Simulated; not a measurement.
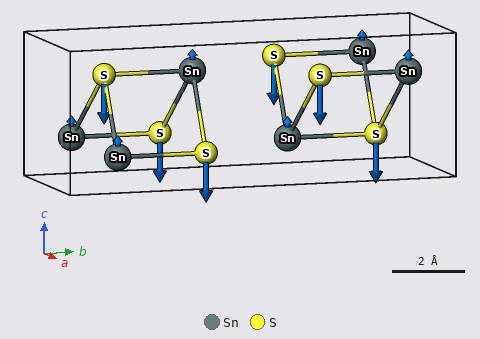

The lowest optical mode of solid SnS, space group Cmcm (No. 63), at the zone centre. The blue arrows give the relative displacements of the atoms. The picture is a ball-and-stick view of the conventional cell (2 times the calculation's cell), seen slightly off an axis. Lengths and directions refer to the drawn axes.

These are results of DFT PBEsol, scalar-relativistic, plane waves, PAW, not measurements. Set-up: plane-wave cutoff 420 eV; k-point mesh 10 × 10 × 10; occupations gaussian; smearing width 0.01 eV; no spin polarisation.

Frequencies are those without the non-analytic (LO–TO) term.

Q: Is the structure stable against all modes at this point?

A: No. This is the B₁u mode at 64i cm⁻¹, the lowest optical level, infrared-active by symmetry. The S sublattice moves against the Sn sublattice, along c; the kinetic energy is shared as S 79 %, Sn 21 %. The frequency is imaginary, so the structure is unstable against this distortion. Freezing in the drawn pattern lowers the space group from Cmcm to Cmc2₁ (No. 36).

The PBEsol phonon run behind this needed 6.4 min of wall time on one thread of AMD EPYC 7R43 (Zen 3), with a peak memory of 1.7 GiB. Launch command: `dft run input.yaml --threads 1 --pin off --max-ram 3072MiB --backend cpu --events-out ev --progress --plain --runs-dir out`. The host was shared, and the program was a development build.
